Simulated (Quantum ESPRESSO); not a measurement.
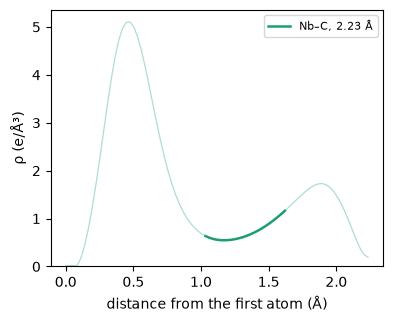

NbC. Valence charge density (pseudo) along straight lines between neighbouring atoms. Thin, pale parts lie inside the atomic spheres.

Space group Fm-3m; computed pressure about 6 GPa in this cell.

Theory: Kohn-Sham DFT of a periodic cell, revPBE, spin-orbit coupling, PseudoDojo 0.4 FR PBEsol stringent in Quantum ESPRESSO.

Core electrons are replaced by pseudopotentials, and the valence fields are smoothed inside the atomic spheres.

Question: What can be read from the curves?

Answer: Nb–C (2.23 Å): ρ at the midpoint is about 0.56 e/Å³.

Time and hardware: the revPBE single point with spin-orbit coupling behind this (2 atoms in its input) needed 4.6 min on one thread of Arm Neoverse V1. The host was shared with other jobs. The version of Quantum ESPRESSO was 7.5.
